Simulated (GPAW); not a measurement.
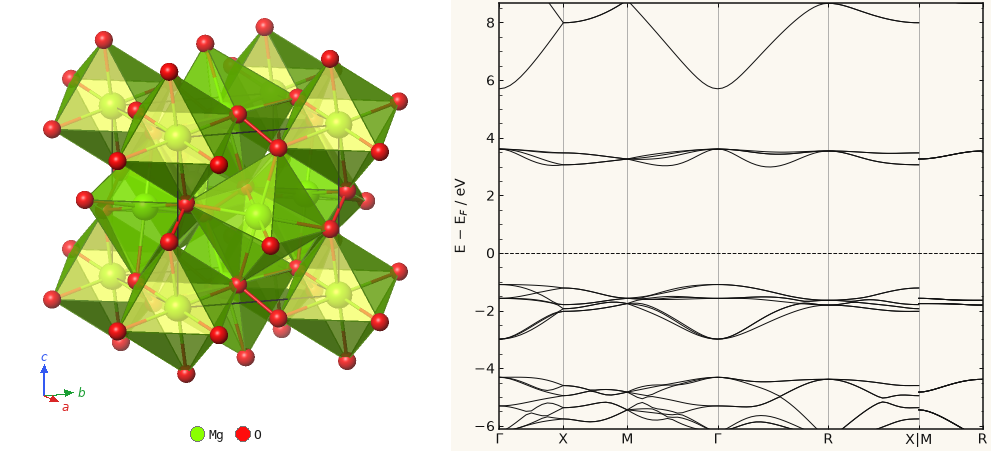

Band structure, beside the structure. Energies are counted from the Fermi level.

System: MgO₂, space group Pa-3, 12 atoms in the cell.

Space group Pa-3 (No. 205). a = 4.829 Å, b = 4.829 Å, c = 4.829 Å, α = 90.00°, β = 90.00°, γ = 90.00°
| atom | site | symmetry | x | y | z |
| --- | --- | --- | --- | --- | --- |
| Mg | 4a | .-3. | 0.0000 | 0.0000 | 0.0000 |
| O | 8c | .3. | 0.5894 | 0.9106 | 0.0894 |

GPAW 26.7.0; RPBE, the program's PAW data sets (release 1.2.1) made for this functional, no spin polarisation, no spin-orbit coupling, 4×4×4 k mesh, 800 eV cutoff, Fermi-Dirac smearing of 0.05 eV.

**What does the band structure say about the gap?**

The material is gapped. The gap along this path is 4.08 eV and indirect, from the valence-band top at Γ to the conduction-band bottom between Γ and R; the smallest direct gap is 4.20 eV, between Γ and X. At X the lowest conduction band lies only 0.08 eV higher.

**What are the direct gaps at R, Γ and M?**

The direct gaps are 5.18 eV at R, 4.69 eV at Γ and 4.84 eV at M.

**How much do the top valence band and the lowest conduction band disperse along the path?**

The top valence band spans 0.5 eV and the lowest conduction band 0.6 eV.

**How many bands meet at the valence-band top?**

Two bands meet at the valence-band top at Γ: it is doubly degenerate (spin aside).

The k mesh is coarse. LDA, GGA and most meta-GGA functionals understate gaps. The cell is at 11 GPa in this functional. The cell is a database's computed one.

Run time: the RPBE band structure behind this (12 atoms in its input) took 4.4 min of wall time on one thread of AMD EPYC 9R45 (Zen 5). The host was shared with other jobs, which can slow a run.
